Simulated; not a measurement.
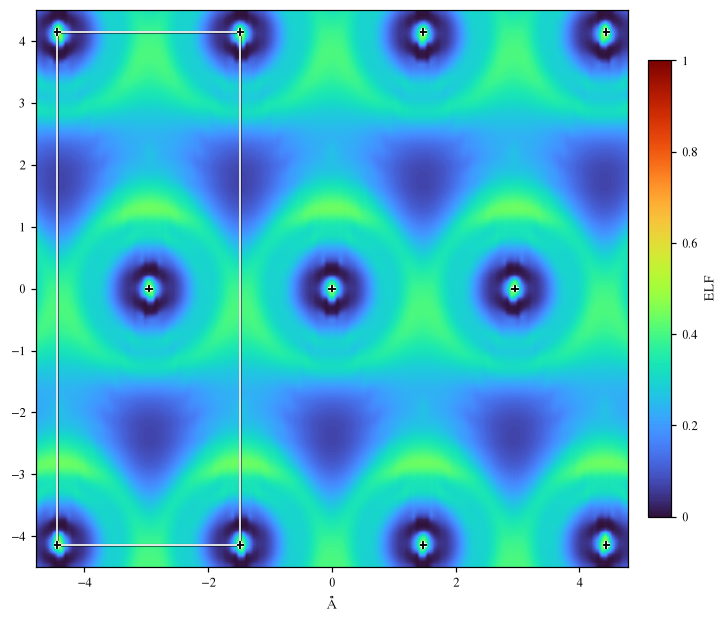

The electron localisation function on a plane through atoms (crosses mark nuclei in the plane).

These are results of an electronic-structure code, Kohn-Sham DFT of a periodic cell, PBEsol, built-in PAW, not measurements.

Candidates:
A. CuPt, a = 2.72 Å, b = 2.72 Å, c = 12.73 Å, α = 90.00°, β = 90.00°, γ = 120.00°. Space group R-3m; a cell that goes back to a database of computed crystals (as listed there, or changed since), not necessarily the ambient phase; computed pressure about −4 GPa in this cell.
B. PtS, a = 3.47 Å, b = 3.47 Å, c = 6.08 Å, α = 90.00°, β = 90.00°, γ = 90.00°. Space group P4₂/mmc; a cell that goes back to a database of computed crystals (as listed there, or changed since), not necessarily the ambient phase.
C. Ga, a = 2.96 Å, b = 8.29 Å, c = 3.23 Å, α = 90.00°, β = 90.00°, γ = 90.00°. Space group Cmcm; computed pressure about −5 GPa in this cell.

Which candidate gave the map?

Answer. Candidate C: Ga on the (001) plane of the conventional cell, which holds Ga.

Time and hardware: 3 timed runs behind this (PBEsol single point; inputs of 2 to 4 atoms) needed 6.5 to 10 s of wall time each, on 1 to 2 threads of Intel Xeon at 2.3 GHz or Intel Xeon at 2.5 GHz (Skylake/Cascade Lake). The hosts were shared with other jobs. The program was a development build.
